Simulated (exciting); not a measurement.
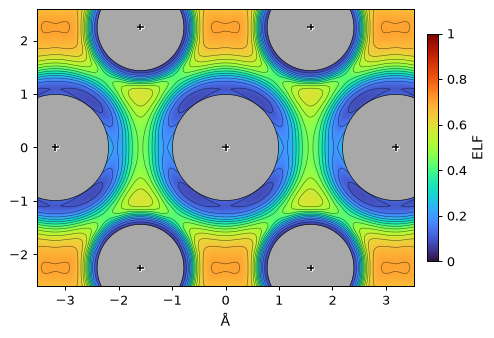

The ELF on a plane through atoms (crosses mark nuclei in the plane; grey discs cover the cores).

These are results of Kohn-Sham DFT of a periodic cell, RPBE, all-electron LAPW+lo, shipped species files in exciting sodium, not measurements.

Candidates:
A. Pt, a = 3.92 Å, b = 3.92 Å, c = 3.92 Å, α = 90.00°, β = 90.00°, γ = 90.00°. Space group Fm-3m.
B. TiAl, a = 3.18 Å, b = 3.18 Å, c = 3.18 Å, α = 90.00°, β = 90.00°, γ = 90.00°. Space group Pm-3m; a cell that goes back to a database of computed crystals (as listed there, or changed since), not necessarily the ambient phase.
C. Hf, a = 4.44 Å, b = 4.44 Å, c = 4.44 Å, α = 90.00°, β = 90.00°, γ = 90.00°. Space group Fm-3m.

**Which candidate gave the map?**

Candidate B: TiAl on the (110) plane of the conventional cell, which holds Ti and Al. Ti–Al (2.75 Å): the ELF is about 0.25 at the midpoint: no shared electron pair shows on this line.

Time and hardware: 3 timed runs behind this (RPBE single point) took 51 s to 3.6 min of wall time each, on one thread of Arm Neoverse V1 or Arm Neoverse V2. Launch command: `OMP_NUM_THREADS=1 exciting_smp`. The hosts were shared with other jobs, which can slow a run.
